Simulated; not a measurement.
```
Hf Si O
1.0
     0.00000   -6.58202    0.00000
    -6.58202    0.00000    0.00000
     3.29101    3.29101   -8.94920
Hf Si O
6 6 24
Direct
  0.33333 0.33333 0.66667
  0.00000 0.00000 0.00000
  0.66667 0.66667 0.33333
  0.08333 0.58333 0.16667
  0.75000 0.25000 0.50000
  0.41667 0.91667 0.83333
  0.58333 0.08333 0.16667
  0.25000 0.75000 0.50000
  0.91667 0.41667 0.83333
  0.50000 0.50000 0.00000
  0.16667 0.16667 0.33333
  0.83333 0.83333 0.66667
  0.41208 0.22729 0.45458
  0.07875 0.89396 0.78792
  0.74542 0.56062 0.12125
  0.64396 0.95917 0.28792
  0.31062 0.62583 0.62125
  0.97729 0.29250 0.95458
  0.64396 0.32875 0.28792
  0.31062 0.99542 0.62125
  0.97729 0.66208 0.95458
  0.37583 0.56062 0.12125
  0.04250 0.22729 0.45458
  0.70917 0.89396 0.78792
  0.10604 0.29083 0.21208
  0.77271 0.95750 0.54542
  0.43938 0.62417 0.87875
  0.33792 0.02271 0.04542
  0.00458 0.68938 0.37875
  0.67125 0.35604 0.71208
  0.70750 0.02271 0.04542
  0.37417 0.68938 0.37875
  0.04083 0.35604 0.71208
  0.43938 0.25458 0.87875
  0.10604 0.92125 0.21208
  0.77271 0.58792 0.54542
```

Space group I4₁/amd; a cell that goes back to a database of computed crystals (as listed there, or changed since), not necessarily the ambient phase.

The calculation used DFT PBEsol, scalar-relativistic, plane waves, PAW.

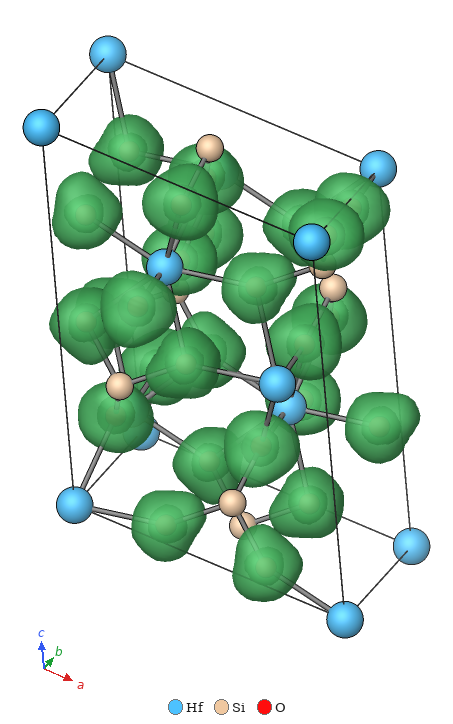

HfSiO4. Isosurface of the electron localisation function at 0.75 (green), seen slightly off an axis. Only the valence region is drawn (cores and ρ < 0.01 e/Å³ removed). Sticks mark near contacts.

Core electrons are frozen (PAW), and the valence fields are smoothed inside the atomic spheres.

### Identify the bonds, lone pairs and shells in this picture.

At this value the surface marks out 24 regions on O in which the atom's valence shell and bonds are merged, counted in one cell of 36 atoms. Regions shared between cells count once. Along the contacts the grid gives the following. Si–O (1.63 Å): the ELF peaks at about 0.85 between the atoms: a shared but strongly polarised pair. Hf–O (2.11 Å): the ELF peaks at about 0.85 in the valence shell of O, 0.6 Å from its nucleus, and drops to about 0.15 between the two atoms; no localised pair shows between them.

### Metal or insulator at this level of theory?

It is gapped, with a Kohn–Sham gap of 5.4 eV on the k-point mesh, an upper bound to the gap of this method.

Timing: the PBEsol single point behind this (36 atoms in its input) needed 7.7 s on 8 threads of Arm Neoverse V1, with a peak memory of 1.6 GiB. Command: `dft run input.yaml --threads 8 --pin off --max-ram 16384MiB --backend cpu --events-out ev --progress --plain --runs-dir out`. The host was shared with other jobs. The program was a development build.
